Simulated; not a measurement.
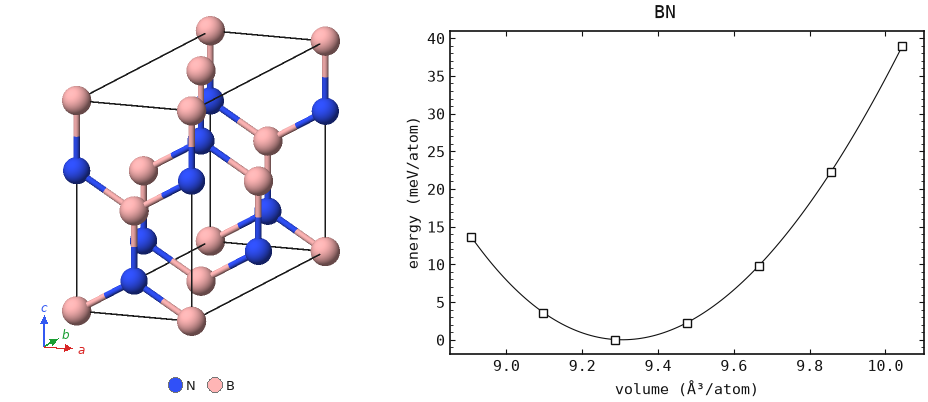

Plotted: energy against volume for BN, space group Fmm2 (No. 42). The conventional cell is drawn beside the plot.

Starting cell:
```yaml
crystal:
  lattice:
    - [0.00000, 3.49532, 2.16609]
    - [1.25163, 0.00000, 2.16609]
    - [1.25163, 3.49532, 0.00000]
  atoms:
    - { symbol: N, position: [0.66665, 0.66665, 0.33335] }
    - { symbol: B, position: [0.00005, 0.00005, 0.99995] }
```

Method: plane-wave DFT, no spin polarisation; energies at scaled volumes of the given cell, shape and fractions fixed, counted from the fit's minimum, third-order Birch-Murnaghan fit. Level: LDA.

- k mesh: 13×13×13
- occupations: Fermi–Dirac
- smearing width: 0.05 eV
- potentials: built-in PAW
- wave cutoff: 420 eV
- density cutoff: 1680 eV

This calculation gives: equilibrium volume 9.31 Å³/atom and bulk modulus 240 GPa.

Now the level changes from LDA to PBEsol. How do these quantities change?

The equilibrium volume rises from 9.31 to 9.50 Å³/atom (+2.0 %) and the bulk modulus falls from 240 to 230 GPa (−4.2 %).

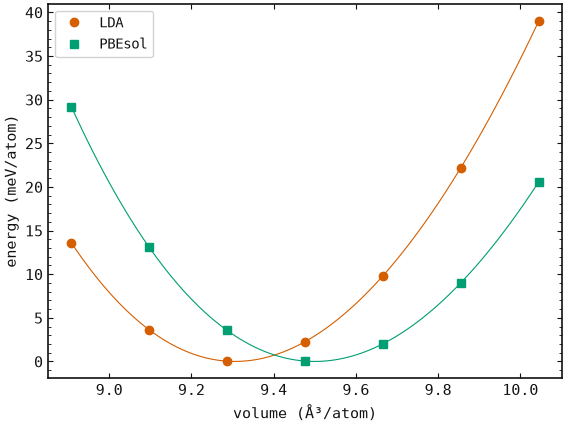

The two results together.

For both, limits of the calculation: the atomic fractions, and in a volume scan the shape, are frozen while scaling, which makes layered, chain and framework solids too stiff.

V0 and the bulk modulus come from third-order Birch–Murnaghan fits.

Wall-clock times with 2 atoms in the input: PBEsol single point (7 runs), 2.6 to 5.2 s each; LDA single point (7 runs), 2.6 to 5.3 s each; PBEsol equation of state, 25 s; LDA equation of state, 28 s. They ran on 2 threads of Intel Xeon at 2.7 GHz. This isn't a like-for-like benchmark. The hosts were shared, and the program was a development build.
